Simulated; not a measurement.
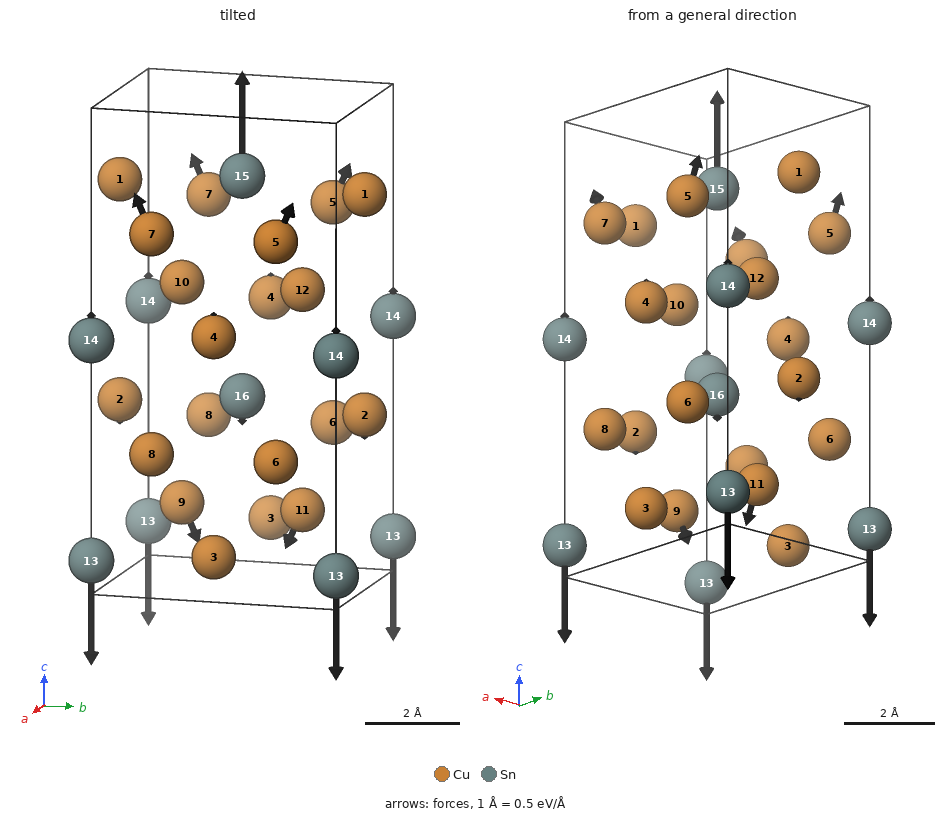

A spheres-only rendering, viewed slightly off an axis and from a general direction. The edges of the simulation cell are marked. The arrows are the computed forces on the atoms.

System: Cu3Sn. Results below were computed with an electronic-structure code, DFT PBEsol, scalar-relativistic, plane waves, PAW; the settings were E_cut = 420 eV, k-grid 9×7×4, Gaussian smearing of 0.15 eV, no spin polarisation.

Is this an equilibrium geometry?

No. The atoms still feel forces of up to about 0.91 eV/Å, far above a usual threshold of 0.01 to 0.03 eV/Å.

Identify the atom with the maximum force.

Sn13 and Sn15, about 0.91 eV/Å.

The model was built from a structure as deposited in the Crystallography Open Database. The crystal was then opened or pressed together across a cut. It was run through an electronic-structure code as a DFT input.

The PBEsol single point behind this (16 atoms in its input) needed 2.1 min of wall time on 2 threads of Arm Neoverse V1, with a peak memory of 1.9 GiB. The host was shared, so the time is rough. The program was a development build.
